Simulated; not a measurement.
Run report: TiO, geometry relaxation (part 2 of 2)

The same run, continued: TiO (P-62m, 6 atoms in the cell); DFT PBEsol, scalar-relativistic, plane waves, PAW, no spin polarisation; cutoff 420 eV, 12×12×12 k-mesh, Gaussian smearing of 0.1 eV. The structure derives from a Materials Project entry. It belongs to a series of runs on one base structure; here: volume × 0.97, shape and atoms relaxed.

Geometry of the input (Å; fractional positions):
```
4.9084  0.0000  0.0000
-2.4542  4.2508  0.0000
0.0000  0.0000  2.8073
Ti 0.6667  0.3333  0.5000
Ti 0.3333  0.6667  0.5000
Ti 0.0000  0.0000  0.0000
O  0.6053  0.6053  0.0000
O  0.3947  0.0000  0.0000
O  0.0000  0.3947  0.0000
```

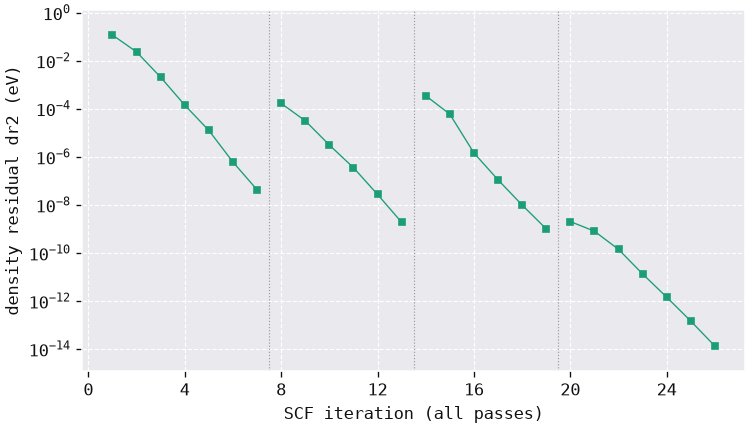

Fig. 1: Convergence of the self-consistent field: density residual dr2 against the SCF iteration. The dotted lines part the SCF passes of the relaxation: geometry steps, rejected trials and re-solves on a re-selected basis. The passes take 7, 6, 6 and 7 iterations.

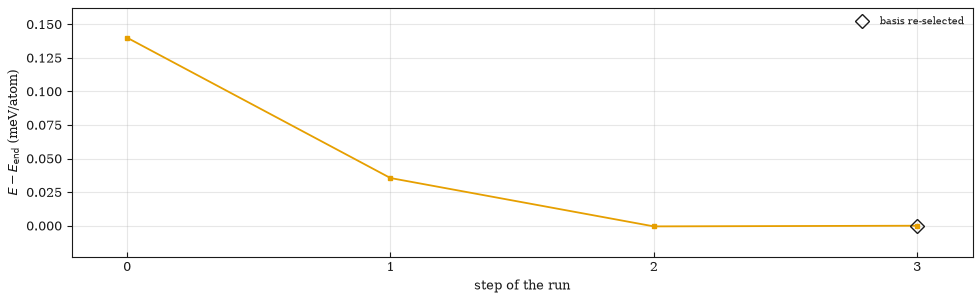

Fig. 2: Progress of the relaxation, step by step (the first geometry is step 0 here and step 1 in the log). The energy falls by 0.1 meV per atom in 2 geometry steps. The largest force component goes from 0.095 to 0.00096 eV/Å. Pressure: 7.86 GPa at the start and 7.71 GPa at the end. The largest moves relative to the cell, 0.006 Å, are those of O4, O5 and O6. Ti stays in place. Among the contacts that change: Ti3–O4 1.937 → 1.943 Å. The space group stays P-62m (No. 189). A last SCF at the same geometry on a re-selected plane-wave basis shifts the energy by +0.0 meV per atom. (Atoms are counted from 1 in the order of the input.)

```
basis re-selected at this cell: Δ(F+E_penalty+E_count) = +3.277e-6 eV, ΔP = +0.000 GPa vs the last step (what re-selecting the basis moved, of the pressure what is left beyond the Pulay correction that the steps carried, after the strain that the cell walked since its last selection, with what the two solves' SCF thresholds leave and, on support functions, any second-order correction that the steps lacked; it is no measure of the basis error at this ecutwfc). This SCF's stress stands 2.99e-3 GPa from its target on what of the cell is left free (relax.cell.stress_tol is 1.00e-1 GPa) and its largest allowed force component is 9.56e-4 eV/Å (relax.f_tol is 1.00e-2 eV/Å): within both
SCF converged after 7 iterations
Free energy (F): -9112.790762 eV
Harris-Foulkes:  -9112.790762 eV  (|F-HF|=1.82e-12)
Internal energy: -9112.787553 eV  (E = F + TS)
E sigma→0 (E₀):  -9112.789158 eV
Entropy (-TS):   -0.003209 eV (-0.535 meV/atom)
Fermi energy:    17.012746 eV
--- Per-component energies (eV) ---
  E_band       = -317.349813
  E_kinetic    = 1359.164344
  E_local      = -2884.051206  (includes V_loc(G=0)·N_el)
  E_nonlocal   = 170.915162
  E_hartree    = 1155.106434
  E_xc         = -515.327486
  E_vxc        = -654.185658  (∫ρ·V_xc dr)
  E_paw        = -3525.565265  (= ΣΔE_a)
  E_vpaw       = -619.413143  (= ΣTr[D̂ρ^β])
  E_aug_tail   = 0.007819  (compensation charges beyond the density's cutoff)
  E_ewald      = -4873.561371
  E_core_change = 0.524017  (= ΣΔE_core)
  E_smearing   = -0.003209  (= −TS)
  E_closure    = 0.000000  (closes the sum)
  Σ components = -9112.790762   (vs F -9112.790762, Δ=0.00e0)
--- Forces (eV/Å), atoms counted from 1 ---
  atom   1  Ti    -0.00000000     0.00000000     0.00000000
  atom   2  Ti    -0.00000000    -0.00000000     0.00000000
  atom   3  Ti    -0.00000000     0.00000000     0.00000000
  atom   4  O      0.00047783     0.00082762     0.00000000
  atom   5  O     -0.00095565    -0.00000000     0.00000000
  atom   6  O      0.00047783    -0.00082762     0.00000000
  max |Σ_I F_I| component: 5.09e-17 eV/Å
--- Stress (GPa, compression-positive) ---
        7.704015       0.000000       0.000000
        0.000000       7.704015       0.000000
        0.000000       0.000000       7.708497
  P = ⅓ Tr σ = 7.7055 GPa (77.055 kbar)
--- Band table (eV; the first three rows and the last of 133) ---
  k-point 0: bands = ["-41.0439", "-40.9415", "-40.4296", "-17.6979", "-17.6979", "-17.3375", "-17.3375", "-17.2896", "-17.1766", "-16.9694", "-16.9694", "-16.3245", "-5.4500", "-3.6936", "-3.6936", "7.2081", "9.0058", "9.0058", "9.9645", "9.9645", "10.1632", "10.8458", "10.8458", "11.2798", "13.3934", "16.0635", "16.0715", "16.0715", "17.3045", "17.3045", "17.8616", "17.8616", "18.2284"]
  k-point 1: bands = ["-41.0385", "-40.9367", "-40.4257", "-17.6851", "-17.6851", "-17.3456", "-17.3279", "-17.3279", "-17.2185", "-16.9704", "-16.9704", "-16.3582", "-5.3634", "-3.7149", "-3.7149", "7.3434", "8.9422", "8.9422", "9.9132", "9.9132", "10.2057", "10.8115", "10.8115", "10.8756", "13.8026", "15.9571", "15.9571", "16.2410", "17.4886", "17.4886", "17.9259", "17.9259", "18.2882"]
  k-point 2: bands = ["-41.0236", "-40.9237", "-40.4152", "-17.6498", "-17.6498", "-17.4957", "-17.3316", "-17.3007", "-17.3007", "-16.9742", "-16.9742", "-16.4495", "-5.1262", "-3.7739", "-3.7739", "7.7180", "8.7676", "8.7676", "9.7684", "9.7684", "9.9301", "10.4688", "10.7453", "10.7453", "14.6522", "15.7484", "15.7484", "16.7555", "17.7884", "17.7884", "17.9951", "17.9951", "18.4579"]
  k-point 132: bands = ["-40.9161", "-40.9161", "-40.3720", "-17.9553", "-17.9553", "-17.5623", "-17.3270", "-17.3270", "-17.1055", "-17.0022", "-17.0022", "-16.7916", "-4.2349", "-3.9233", "-3.9233", "8.2316", "8.2316", "8.5708", "8.5708", "8.9142", "9.0670", "9.6443", "11.0652", "11.0652", "15.3811", "15.3811", "15.4724", "18.3676", "18.3676", "18.4913", "18.4913", "18.5388", "18.8278"]
--- Relaxed structure (3 steps of the walk, 3 accepted, 1 SCFs on fresh bases) ---
  F+E_penalty+E_count = -9112.79076202 eV   max|allowed force component| = 9.557e-4 eV/Å   (the final SCF, on the basis selected at the relaxed cell)
  cell:  # Å, volume = 58.5725 Å³
    - [4.906945792312329, 0.0, 0.0]
    - [-2.4534728961561645, 4.249539711135637, 0.0]
    - [0.0, 0.0, 2.8089279910323595]
  atoms:
    - { symbol: Ti, position: [0.6666666666666667, 0.3333333333333333, 0.5] }
    - { symbol: Ti, position: [0.3333333333333333, 0.6666666666666667, 0.5] }
    - { symbol: Ti, position: [1.5865008185468705e-20, 1.7004064524837682e-20, 0.0] }
    - { symbol: O, position: [0.6040668856307463, 0.6040668856307464, 0.0] }
    - { symbol: O, position: [0.39593311436925366, 1.7004064524837802e-20, 0.0] }
    - { symbol: O, position: [0.0, 0.39593311436925366, 0.0] }
```

**Trajectory as extended XYZ (Å, eV, eV/Å), 4 frames, from step=1 to step=4**
```
6
Lattice="4.9084 0.0000 0.0000 -2.4542 4.2508 0.0000 0.0000 0.0000 2.8073" Properties=species:S:1:pos:R:3:forces:R:3 step=1 energy=-9112.78992 pressure_GPa=7.86
Ti    2.4542    1.4169    1.4037    0.0000   0.0000   0.0000
Ti    0.0000    2.8338    1.4037    0.0000   0.0000   0.0000
Ti    0.0000    0.0000    0.0000    0.0000   0.0000   0.0000
O     1.4855    2.5730    0.0000   -0.0474  -0.0822   0.0000
O     1.9374    0.0000    0.0000    0.0949   0.0000   0.0000
O    -0.9687    1.6778    0.0000   -0.0474   0.0822   0.0000
6
Lattice="4.9056 0.0000 0.0000 -2.4528 4.2484 0.0000 0.0000 0.0000 2.8105" Properties=species:S:1:pos:R:3:forces:R:3 step=2 energy=-9112.79055 pressure_GPa=7.77
Ti    2.4528    1.4161    1.4052    0.0000   0.0000   0.0000
Ti    0.0000    2.8322    1.4052    0.0000   0.0000   0.0000
Ti    0.0000    0.0000    0.0000    0.0000   0.0000   0.0000
O     1.4830    2.5686    0.0000   -0.0233  -0.0403   0.0000
O     1.9397    0.0000    0.0000    0.0466   0.0000   0.0000
O    -0.9698    1.6798    0.0000   -0.0233   0.0403   0.0000
6
Lattice="4.9069 0.0000 0.0000 -2.4535 4.2495 0.0000 0.0000 0.0000 2.8089" Properties=species:S:1:pos:R:3:forces:R:3 step=3 energy=-9112.79076 pressure_GPa=7.71
Ti    2.4535    1.4165    1.4045    0.0000   0.0000   0.0000
Ti    0.0000    2.8330    1.4045    0.0000   0.0000   0.0000
Ti    0.0000    0.0000    0.0000    0.0000   0.0000   0.0000
O     1.4821    2.5670    0.0000    0.0005   0.0008   0.0000
O     1.9428    0.0000    0.0000   -0.0009   0.0000   0.0000
O    -0.9714    1.6825    0.0000    0.0005  -0.0008   0.0000
6
Lattice="4.9069 0.0000 0.0000 -2.4535 4.2495 0.0000 0.0000 0.0000 2.8089" Properties=species:S:1:pos:R:3:forces:R:3 step=4 energy=-9112.79076 pressure_GPa=7.71
Ti    2.4535    1.4165    1.4045    0.0000   0.0000   0.0000
Ti    0.0000    2.8330    1.4045    0.0000   0.0000   0.0000
Ti    0.0000    0.0000    0.0000    0.0000   0.0000   0.0000
O     1.4821    2.5670    0.0000    0.0005   0.0008   0.0000
O     1.9428    0.0000    0.0000   -0.0010   0.0000   0.0000
O    -0.9714    1.6825    0.0000    0.0005  -0.0008   0.0000
```

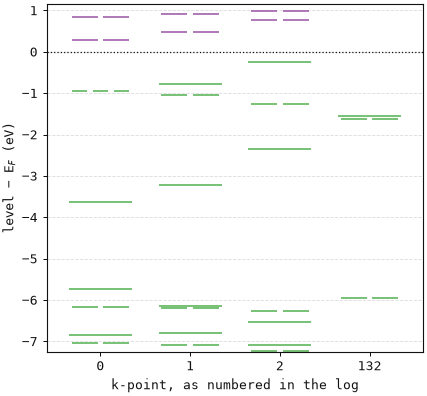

Fig. 3: Kohn–Sham levels near the Fermi level (dotted) at the few k-points that the log prints; levels within 0.02 eV of each other stand side by side. The system is metallic on the full mesh.

Run time: a run of the PBEsol fixed-volume relaxation behind this (6 atoms in its input) needed 85 s on one thread of virtual AMD Turin (Zen 5), with a peak memory of 0.53 GiB. Command: `dft run input.yaml --threads 1 --pin off --max-ram 2560MiB --backend cpu --events-out ev --progress --plain --runs-dir out`. The host was shared, so the time is rough. The program was a development build.
